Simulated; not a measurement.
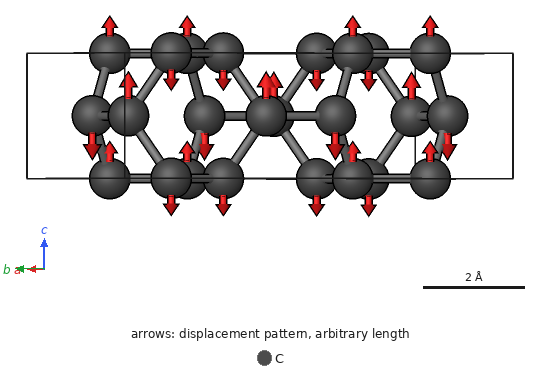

One vibrational mode of solid C at the zone centre. The red arrows give the relative displacements of the atoms. Style: ball-and-stick. Shown: the conventional cell (2 times the calculation's cell), from a free direction. Lengths and directions refer to the drawn axes.

The calculation used DFT r2SCAN, scalar-relativistic, plane waves, PAW. Settings: plane-wave cutoff 500 eV; k-point mesh 6 × 6 × 10; occupations gaussian; smearing width 0.05 eV; no spin polarisation.

Frequencies are those without the non-analytic (LO–TO) term.

Question: Describe the mode and give its frequency.

Answer: This is the A_u mode at 163.7 meV, the highest optical level, silent by symmetry (neither infrared- nor Raman-active). All motion is along c; atoms of one kind move against one another, with no net shift of any sublattice.

Timing: the r2SCAN phonon run behind this took 2.3 min (wall time) on 2 threads of Arm Neoverse V2, with a peak memory of 0.72 GiB. The host was shared, so the time is rough. The program was a development build.
